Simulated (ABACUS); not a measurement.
**Electronic-structure run of Ta (part 1 of 2)**

System: Ta (1 atom in the cell).
Method: Kohn-Sham DFT of a periodic cell, SCAN, SG15 ONCV 1.2 PBE, no spin polarisation (ABACUS 3.10.1).

The structure derives from an entry of the Crystallography Open Database.

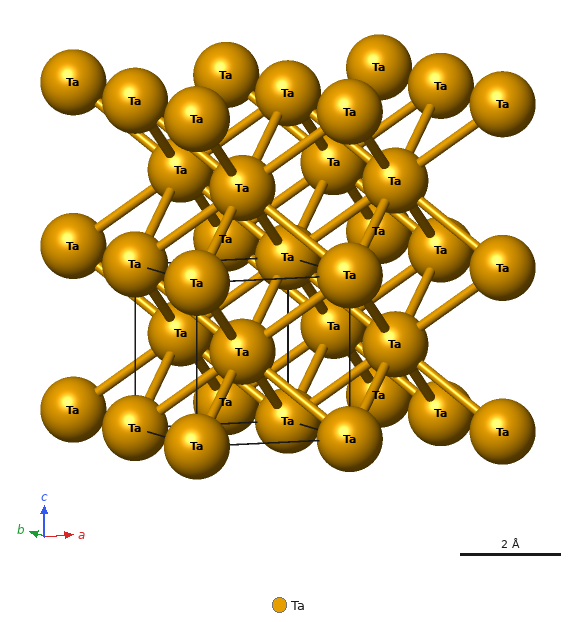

The structure as given in the input (ball-and-stick view of the cell 2 times as large as that of the calculation, set on its symmetry axes, repeated 2 × 2 × 2, seen slightly off an axis). Near neighbours in the crystal (not all of them lie inside the picture): Ta has 8 Ta at 2.86 Å.

Input file
```
INPUT_PARAMETERS
suffix              Ta
calculation         scf
basis_type          lcao
pseudo_dir          ./
orbital_dir         ./
latname             bcc
symmetry            1
dft_functional      scan
ecutwfc             100
pseudo_rcut         10
nspin               1
nbands              24
ks_solver           genelpa
smearing_method     fd
smearing_sigma      0.00367493
scf_thr             1e-07
scf_nmax            100
mixing_type         broyden
mixing_beta         0.7
cal_force           1
cal_stress          1
mixing_tau          1
out_mul             1
out_chg             1
```

File STRU
```
ATOMIC_SPECIES
Ta 180.9479 Ta_ONCV_PBE-1.2.upf

NUMERICAL_ORBITAL
Ta_confined-atom_7au_3s2p2d2f.orb

LATTICE_CONSTANT
6.2409339101

ATOMIC_POSITIONS
Direct

Ta
0.0
1
0.0000000000 0.0000000000 0.0000000000 1 1 1
```

File KPT
```
K_POINTS
0
Gamma
8 8 8 0 0 0
```

Hardware: 4 threads of AMD EPYC (Zen 3), 16 GiB of memory available, shared host.

Launch command:
```bash
OMP_NUM_THREADS=1 mpirun -np 4 abacus > log
```

Log
```
ABACUS v3.10.1

               Atomic-orbital Based Ab-initio Computation at UStc

 ------------------------------------------------------------------------------------

 READING GENERAL INFORMATION
                           global_out_dir = OUT.Ta/
                           global_in_card = INPUT
                               pseudo_dir = ./
                              orbital_dir = ./
                                    DSIZE = 4
                                    GSIZE = 1

 READING UNITCELL INFORMATION
                                    ntype = 1
                  lattice constant (Bohr) = 6.24093
              lattice constant (Angstrom) = 3.30256

 READING ATOM TYPE 1
                               atom label = Ta
                      L=0, number of zeta = 3
                      L=1, number of zeta = 2
                      L=2, number of zeta = 2
                      L=3, number of zeta = 2
             number of atom for this type = 1

                        TOTAL ATOM NUMBER = 1
DIRECT COORDINATES
    atom                   x                   y                   z     mag                  vx                  vy                  vz
taud_Ta1            0.0000000000        0.0000000000        0.0000000000  0.0000        0.0000000000        0.0000000000        0.0000000000

                          Volume (Bohr^3) = 121.54
                             Volume (A^3) = 18.0103

 Lattice vectors: (Cartesian coordinate: in unit of a_0)
                 +0.5                +0.5                +0.5
                 -0.5                +0.5                +0.5
                 -0.5                -0.5                +0.5
 Reciprocal vectors: (Cartesian coordinate: in unit of 2 pi/a_0)
                   +1                  -0                  +1
                   -1                  +1                  -0
                   +0                  -1                  +1
 The esolver type has been set to : ksdft_lcao

                PAO radial cut off (Bohr) = 10

 Read in pseudopotential file is Ta_ONCV_PBE-1.2.upf
                     pseudopotential type = NC
          exchange-correlation functional = PBE
                 nonlocal core correction = 0
                        valence electrons = 27
                                     lmax = 3
                           number of zeta = 0
                     number of projectors = 8
                           L of projector = 0
                           L of projector = 0
                           L of projector = 1
                           L of projector = 1
                           L of projector = 2
                           L of projector = 2
                           L of projector = 3
                           L of projector = 3
 XC functional updated to : scan
          exchange-correlation functional = SCAN
     initial pseudo atomic orbital number = 0

 SETUP THE ELECTRONS NUMBER
            electron number of element Ta = 27
      total electron number of element Ta = 27
            AUTOSET number of electrons:  = 27
                           occupied bands = 14
                                   NLOCAL = 33
                                   NBANDS = 24
                                   NBANDS = 24
                                   NLOCAL = 33

%%%%%%%%%%%%%%%%%%%%%%%%%%%%%%%%%%%%%%%%%%%%%%%%%%%%%%%%%%%%%%%%%%%%%%%%%%%%%%%%%%%%%%%%%%%%%%%%%%%%%%%%%%
 Warning: the number of valence electrons in pseudopotential > 5 for Ta: [Xe] 4f14 5d3 6s2
 Pseudopotentials with additional electrons can yield (more) accurate outcomes, but may be less efficient.
 If you're confident that your chosen pseudopotential is appropriate, you can safely ignore this warning.
%%%%%%%%%%%%%%%%%%%%%%%%%%%%%%%%%%%%%%%%%%%%%%%%%%%%%%%%%%%%%%%%%%%%%%%%%%%%%%%%%%%%%%%%%%%%%%%%%%%%%%%%%%

 SETUP THE PLANE WAVE BASIS
 energy cutoff for charge/potential (unit:Ry) = 400
            fft grid for charge/potential = [ 36, 36, 36 ]
                        fft grid division = [ 3, 3, 3 ]
        big fft grid for charge/potential = [ 12, 12, 12 ]
                                     nbxx = 432
                                     nrxx = 11664

 SETUP PLANE WAVES FOR CHARGE/POTENTIAL
                    number of plane waves = 16415
                         number of sticks = 875

 PARALLEL PW FOR CHARGE/POTENTIAL
     PROC   COLUMNS(POT)             PW
        1            218           4103
        2            219           4104
        3            219           4104
        4            219           4104
 --------------- sum -------------------
        4            875          16415
                            number of |g| = 181
                                  max |g| = 394
                                  min |g| = 2

----------- Double Check Mixing Parameters Begin ------------
mixing_type: broyden
mixing_beta: 0.7
mixing_gg0: 1
mixing_gg0_min: 0.1
mixing_ndim: 8
----------- Double Check Mixing Parameters End ------------

 LATTICE VECTORS: (CARTESIAN COORDINATE: IN UNIT OF A0)
                 +0.5                +0.5                +0.5
                 -0.5                +0.5                +0.5
                 -0.5                -0.5                +0.5
                       right hand lattice = 1
                                   NORM_A = 0.866025
                                   NORM_B = 0.866025
                                   NORM_C = 0.866025
                           ALPHA (DEGREE) = 70.5288
                           BETA  (DEGREE) = 109.471
                           GAMMA (DEGREE) = 70.5288

 The lattice vectors have been changed (STRU_SIMPLE.cif)

(for optimal symmetric configuration:)
                             BRAVAIS TYPE = 2
                     BRAVAIS LATTICE NAME = 02. Cubic I (body-centered)
                                    ibrav = 2
                                    IBRAV = 2
                                  BRAVAIS = BODY CENTERED CUBIC
                       LATTICE CONSTANT A = 1
Original cell was already a primitive cell.
                        ROTATION MATRICES = 48
              PURE POINT GROUP OPERATIONS = 48
                   SPACE GROUP OPERATIONS = 48
                              POINT GROUP = O_h
               POINT GROUP IN SPACE GROUP = O_h

 SETUP K-POINTS
                                    nspin = 1
                   Input type of k points = Monkhorst-Pack(Gamma)
                                   nkstot = 512
                       right hand lattice = 1
(for reciprocal lattice: )
                             BRAVAIS TYPE = 3
                     BRAVAIS LATTICE NAME = 03. Cubic F (face-centered)
                                    ibrav = 3
                       right hand lattice = 1
(for k-lattice: )
                             BRAVAIS TYPE = 3
                     BRAVAIS LATTICE NAME = 03. Cubic F (face-centered)
                                    ibrav = 3
                       right hand lattice = 1
                        ROTATION MATRICES = 48
                               nkstot_ibz = 29
K-POINTS REDUCTION ACCORDING TO SYMMETRY
     IBZ    DIRECT_X    DIRECT_Y    DIRECT_Z  WEIGHT  ibz2bz
       1  0.00000000  0.00000000  0.00000000  0.0020       0
       2  0.12500000  0.12500000  0.00000000  0.0234       1
       3  0.25000000  0.25000000  0.00000000  0.0234       2
       4  0.37500000  0.37500000  0.00000000  0.0234       3
       5  0.50000000  0.50000000  0.00000000  0.0117       4
       6  0.12500000  0.25000000  0.12500000  0.0469      10
       7  0.25000000  0.37500000  0.12500000  0.0938      11
       8  0.37500000  0.50000000  0.12500000  0.0938      12
       9  0.25000000  0.50000000  0.25000000  0.0469      20
      10  0.37500000 -0.25000000  0.37500000  0.0469      21
      11  0.12500000  0.12500000  0.12500000  0.0117      73
      12  0.25000000  0.25000000  0.12500000  0.0469      74
      13  0.37500000  0.37500000  0.12500000  0.0469      75
      14  0.50000000  0.50000000  0.12500000  0.0234      76
      15  0.25000000  0.37500000  0.25000000  0.0469      83
      16  0.37500000  0.50000000  0.25000000  0.0938      84
      17  0.12500000  0.37500000  0.12500000  0.0156      89
      18  0.37500000 -0.37500000  0.37500000  0.0156      93
      19  0.25000000  0.50000000  0.12500000  0.0469      97
      20  0.37500000 -0.12500000  0.37500000  0.0234     105
      21  0.37500000 -0.25000000  0.25000000  0.0469     106
      22  0.25000000  0.25000000  0.25000000  0.0117     146
      23  0.37500000  0.37500000  0.25000000  0.0469     147
      24  0.50000000  0.50000000  0.25000000  0.0234     148
      25  0.37500000  0.50000000  0.37500000  0.0469     156
      26  0.25000000 -0.25000000  0.25000000  0.0039     178
      27  0.37500000  0.37500000  0.37500000  0.0117     219
      28  0.50000000  0.50000000  0.37500000  0.0234     220
      29  0.50000000  0.50000000  0.50000000  0.0020     292

                               nkstot now = 29
[... K-POINTS DIRECT COORDINATES: 29 rows ...]

           k-point number in this process = 29
       minimum distributed K point number = 29
[... stars of the k points ...]

[... K-POINTS CARTESIAN COORDINATES: 29 rows ...]

[... K-POINTS DIRECT COORDINATES: 29 rows ...]

 SETUP PLANE WAVES FOR WAVE FUNCTIONS
     energy cutoff for wavefunc (unit:Ry) = 100
              fft grid for wave functions = [ 36, 36, 36 ]
                    number of plane waves = 3043
                         number of sticks = 281

 PARALLEL PW FOR WAVE FUNCTIONS
     PROC   COLUMNS(POT)             PW
        1             70            760
        2             70            760
        3             71            762
        4             70            761
 --------------- sum -------------------
        4            281           3043

 SET NONLOCAL PSEUDOPOTENTIAL PROJECTORS
 max number of nonlocal projetors among all species is 8

 -------------------------------------------
 SELF-CONSISTENT
 -------------------------------------------

 SETUP SEARCHING RADIUS FOR PROGRAM TO SEARCH ADJACENT ATOMS
                  longest orb rcut (Bohr) = 7
   longest nonlocal projector rcut (Bohr) = 3.02
                     search radius (Bohr) = 20
              searching radius is (Bohr)) = 20
         searching radius unit is (Bohr)) = 6.24
                         PeriodicBoundary = 1
                        Radius(unit:lat0) = 3.21
                                   glayer = [ 6, 6, 6 ]
                             glayer_minus = [ 5, 5, 5 ]

Find the coordinate range of the input atom(unit:lat0).
                                  min_tau = [ -7.5, -7.5, -7.5 ]
                                  max_tau = [ 7.5, 7.5, 7.5 ]
                                BoxNumber = [ 11, 11, 11 ]

 SETUP EXTENDED REAL SPACE GRID FOR GRID INTEGRATION
                          real space grid = [ 36, 36, 36 ]
                 big cell numbers in grid = [ 12, 12, 12 ]
             meshcell numbers in big cell = [ 3, 3, 3 ]
                        extended fft grid = [ 20, 20, 20 ]
                dimension of extened grid = [ 53, 53, 53 ]
                            UnitCellTotal = 125
              Atom number in sub-FFT-grid = 1
    Local orbitals number in sub-FFT-grid = 33
                                ParaV.nnr = 43061
                                 init_chg = atomic

 LCAO ALGORITHM --------------- ION=   1  ELEC=   1--------------------------------

 Density error is 0.0294340049277
----------------------------------------------------------
     Energy           Rydberg                 eV
----------------------------------------------------------
 E_KohnSham     -495.1579087575      -6736.9689688663
 E_Harris       -498.0453612959      -6776.2547760928
 E_Fermi        2.1764454536         29.6120595557
----------------------------------------------------------

 LCAO ALGORITHM --------------- ION=   1  ELEC=   2--------------------------------

 Density error is 0.0101369574254
----------------------------------------------------------
     Energy           Rydberg                 eV
----------------------------------------------------------
 E_KohnSham     -495.3899283546      -6740.1257574342
 E_Harris       -493.8429091088      -6719.0774807762
 E_Fermi        2.1398513751         29.1141715746
----------------------------------------------------------

 LCAO ALGORITHM --------------- ION=   1  ELEC=   3--------------------------------

 Density error is 0.00725143994084
----------------------------------------------------------
     Energy           Rydberg                 eV
----------------------------------------------------------
 E_KohnSham     -495.4066126540      -6740.3527589731
 E_Harris       -495.0420855484      -6735.3931132623
 E_Fermi        2.1486802889         29.2342951089
----------------------------------------------------------

 LCAO ALGORITHM --------------- ION=   1  ELEC=   4--------------------------------

 Density error is 0.00133685884927
----------------------------------------------------------
     Energy           Rydberg                 eV
----------------------------------------------------------
 E_KohnSham     -495.4069876891      -6740.3578615874
 E_Harris       -495.3471884226      -6739.5442508264
 E_Fermi        2.1530119293         29.2932301009
----------------------------------------------------------

 LCAO ALGORITHM --------------- ION=   1  ELEC=   5--------------------------------

 Density error is 0.00018439132173
----------------------------------------------------------
     Energy           Rydberg                 eV
----------------------------------------------------------
 E_KohnSham     -495.4069916965      -6740.3579161108
 E_Harris       -495.4044006686      -6740.3226633686
 E_Fermi        2.1536562355         29.3019963356
```
